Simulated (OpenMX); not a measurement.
# A series of single points on Rh

System: Rh (Fm-3m, 1 atom in the cell).
Method: Kohn-Sham DFT of a periodic cell, PBE, OpenMX 2013 PBE set, no spin polarisation (OpenMX 3.8.5).

The 7 runs differ only in the geometry, by an even scaling of the cell at fixed fractional positions. The structure derives from an entry of the Crystallography Open Database.

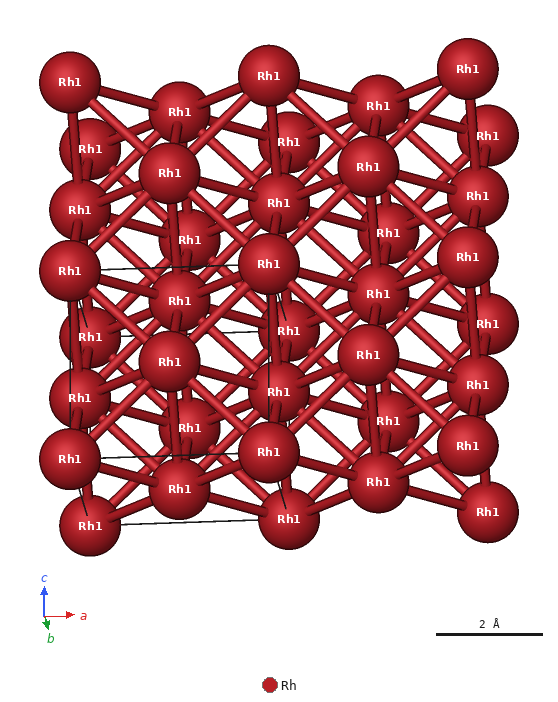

Figure 1. The structure of run 4 (ball-and-stick view of the cell 4 times as large as that of the calculation, set on its symmetry axes, repeated 2 × 1 × 2, seen at an oblique angle; atoms are numbered from 1 in the order of the input). An atom can appear more than once, as a periodic image.

**Input of run 4**
```
System.CurrrentDirectory             ./
System.Name                          Rh
DATA.PATH                            ./DFT_DATA13
level.of.stdout                      1
level.of.fileout                     0
Species.Number                       1
<Definition.of.Atomic.Species
  Rh  Rh7.0-s3p2d2           Rh_PBE13
Definition.of.Atomic.Species>

Atoms.Number                         1
Atoms.SpeciesAndCoordinates.Unit     FRAC
<Atoms.SpeciesAndCoordinates
    1  Rh    0.0000000000    0.0000000000    0.0000000000   7.500  7.500
Atoms.SpeciesAndCoordinates>

Atoms.UnitVectors.Unit               Ang
<Atoms.UnitVectors
     0.0000000000    1.8978500000    1.8978500000
     1.8978500000    0.0000000000    1.8978500000
     1.8978500000    1.8978500000    0.0000000000
Atoms.UnitVectors>

scf.XcType                           GGA-PBE
scf.SpinPolarization                 off
scf.ElectronicTemperature            580.226
scf.energycutoff                     400.0
scf.maxIter                          100
scf.EigenvalueSolver                 band
scf.Kgrid                            13 13 13
scf.Mixing.Type                      rmm-diisk
scf.Init.Mixing.Weight               0.05
scf.Min.Mixing.Weight                0.001
scf.Max.Mixing.Weight                0.3
scf.Mixing.History                   25
scf.Mixing.StartPulay                8
scf.criterion                        1.0e-8
scf.stress.tensor                    on
MD.Type                              nomd
```

Command:
```bash
openmx Rh.dat -nt 1 > Rh.std
```

Lattice vectors (Å) and fractional positions of run 4:
```
   0.000000    1.897850    1.897850
   1.897850    0.000000    1.897850
   1.897850    1.897850    0.000000
Rh  0.000000  0.000000  0.000000
```

Run 5 has the same physical settings and fractional positions; its lattice vectors (Å) are:
```
   0.000000    1.910419    1.910419
   1.910419    0.000000    1.910419
   1.910419    1.910419    0.000000
```

**Results, with one run withheld**

| run | volume per atom (Å³) | free energy per atom, from the lowest run given (meV) |
| --- | --- | --- |
| 1 | 12.851 | 166.48 |
| 2 | 13.125 | 106.94 |
| 3 | 13.398 | 62.16 |
| 4 | 13.671 | 30.59 |
| 5 | 13.945 | ? |
| 6 | 14.218 | 0.60 |
| 7 | 14.492 | 0.00 |

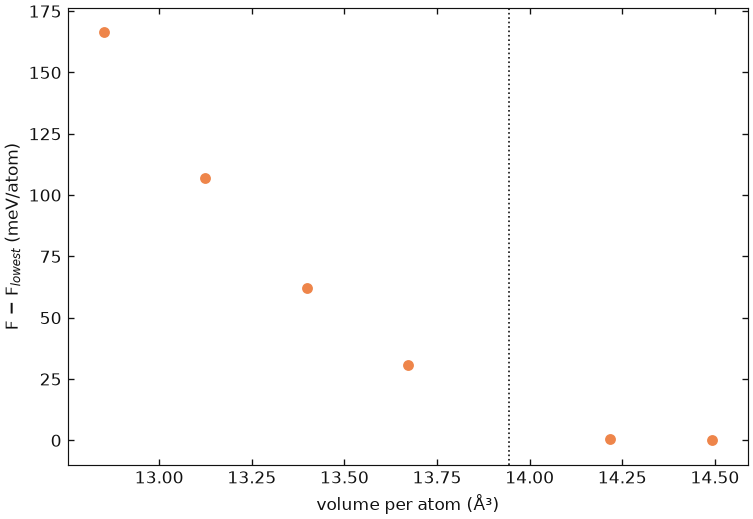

Figure 2. Free energy per atom of the runs given; the dotted line marks run 5.

Estimate the energy of run 5 from the others.

A cubic polynomial in V^(−2/3) (the Birch–Murnaghan form), fitted to the 6 runs given, misses them by at most 0.06 meV per atom. With x = V^(−2/3) − 0.17546 Å⁻², it reads F = 36.981 + 12121 x + 9.923e+05 x² + 3.2194e+06 x³ (meV per atom). At run 5 it gives 10.39 meV per atom, and the run itself gives 10.53. The fit has its minimum at 14.373 Å³ per atom, where V d²F/dV² gives 264 GPa: the bulk modulus at this level, since symmetry fixes the shape and the positions.

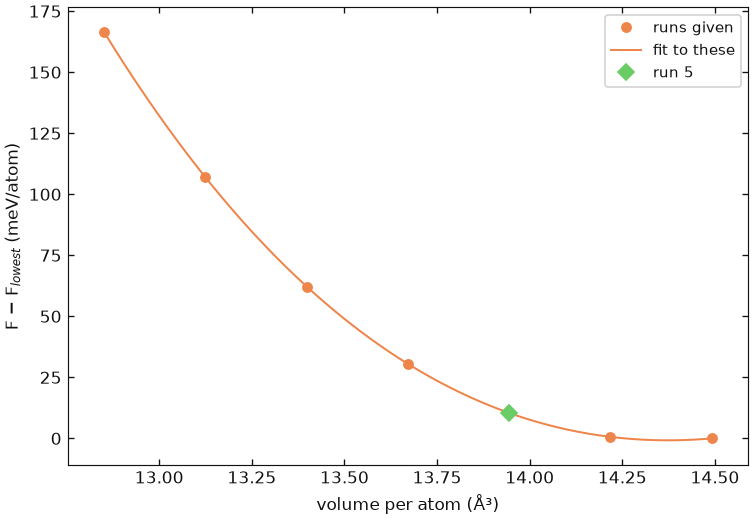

Figure 3. The fit and the withheld run.

**Some lines of the output (run 5)**
```
[...]
  Cell_Volume =     94.104919454697 (Bohr^3)
        Total energy (Hartree) at MD = 1
   kloop=0
   kloop=1
   kloop=1098
```

Notes: With a small basis of atomic orbitals these values can differ much from converged plane-wave results.

Cost: 7 timed runs behind this (PBE single point) took 69 to 78 s of wall time each (median 74 s), on one thread of Arm Neoverse V1. The hosts were shared with other jobs.
